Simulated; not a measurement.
```yaml
crystal:
  lattice:
    - [5.22000, 0.00000, 0.00000]
    - [0.00000, 5.22000, 0.00000]
    - [0.00000, 0.00000, 5.22000]
  atoms:
    - { symbol: Tb, position: [0.00000, 0.00000, 0.00000] }
    - { symbol: Tb, position: [0.50000, 0.50000, 0.00000] }
    - { symbol: Tb, position: [0.50000, 0.00000, 0.50000] }
    - { symbol: Tb, position: [0.00000, 0.50000, 0.50000] }
    - { symbol: O, position: [0.25000, 0.25000, 0.25000] }
    - { symbol: O, position: [0.75000, 0.75000, 0.25000] }
    - { symbol: O, position: [0.75000, 0.25000, 0.75000] }
    - { symbol: O, position: [0.25000, 0.75000, 0.75000] }
    - { symbol: O, position: [0.75000, 0.25000, 0.25000] }
    - { symbol: O, position: [0.25000, 0.75000, 0.25000] }
    - { symbol: O, position: [0.25000, 0.25000, 0.75000] }
    - { symbol: O, position: [0.75000, 0.75000, 0.75000] }
```

Space group Fm-3m; the SCF solution may not be the lowest one; Hubbard U of 6 eV on Tb f only; spin-polarised.

Level of theory: DFT LDA, plane waves, PAW.

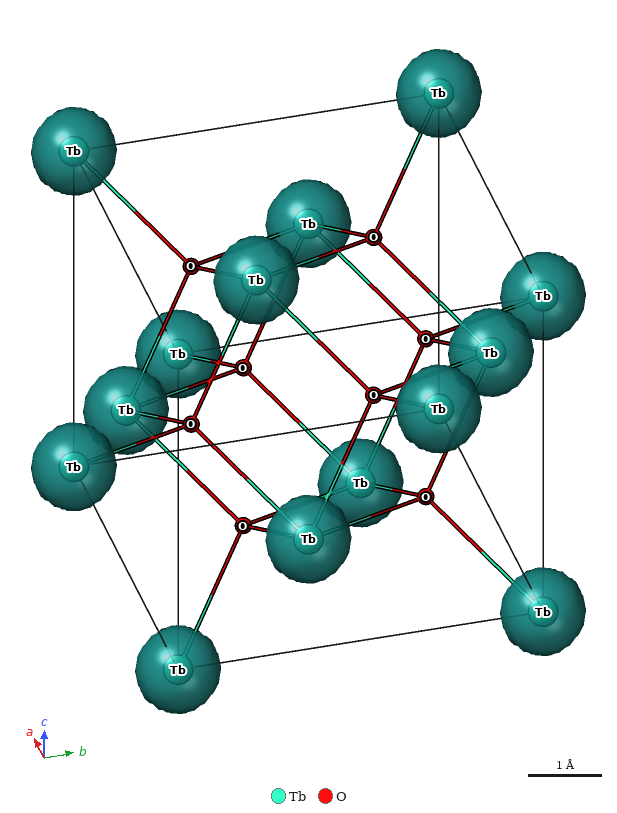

TbO2. Isosurfaces of the spin density (up minus down) at +2 (teal) and −2 e/Å³ (pink), seen at an oblique angle. Sticks mark near contacts.

Core electrons are frozen (PAW), and the valence fields are smoothed inside the atomic spheres.

Which atoms carry the moments, and with what signs?

Answer. The spin density sits on Tb: +6.3 μB (×4) in one cell of 12 atoms, with smaller moments on other sites: O (up to +0.12 μB): parallel moments, as they must be, since the calculation's own cell holds one magnetic site. The cell of the calculation (3 atoms) carries 6.7 μB of net spin moment. Only one sign reaches the isovalue.

Timing: the run behind this (3 atoms in its input) took 93 s (wall time) on one thread of Arm Neoverse V1. The host was shared, and the program was a development build.
